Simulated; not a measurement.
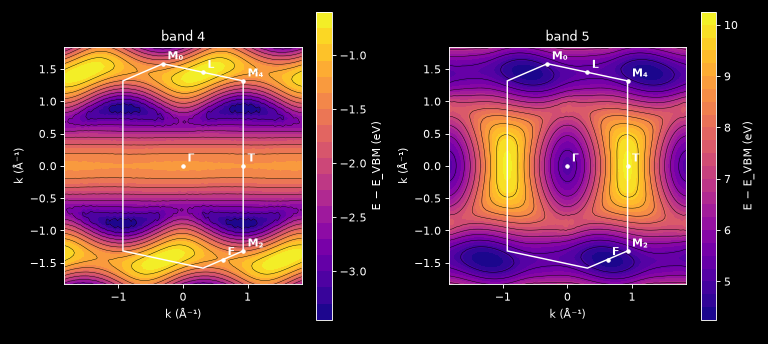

Two bands of BN in space group R3m over the plane through Γ, T and L: the highest mostly filled and the lowest mostly empty one.

These are results of an electronic-structure code, DFT PBE, scalar-relativistic, plane waves, PAW; levels and slopes on a k mesh at the converged density, not measurements. No spin polarisation. k mesh for the levels: 18×18×18. Cell and positions as given, without relaxation (residual pressure 4 GPa). The cell comes from a database of computed structures, not from a measurement.

Q: Give both levels and their distance at the named points.

A:
| point | lower band (eV) | upper band (eV) | distance (eV) |
| --- | --- | --- | --- |
| Γ | −1.32 | 5.14 | 6.46 |
| L | −0.63 | 5.26 | 5.89 |
| F | −1.20 | 4.25 | 5.46 |

Q: Where are the band edges of the whole zone?

A: The valence band has six equivalent maxima on the Γ–S₀ line, nearly flat in one direction, with masses 0.62 and 0.63 mₑ across; the conduction band has three equivalent minima at F, principal masses 0.23, 1.03 and 2.89 mₑ. The gap is indirect, 4.23 eV at this level of theory, which underestimates gaps and can reorder valleys that lie close.

The mesh is coarse (steps of 0.16 Å⁻¹).

Timing: the run behind this (2 atoms in its input) took 19 s of wall time on one thread of Arm Neoverse V2, with a peak memory of 0.39 GiB. Command: `dft run input.yaml --threads 1 --pin off --max-ram 3072MiB --backend cpu --events-out ev --progress --plain --runs-dir out`. The host was shared with other jobs. The program was a development build.
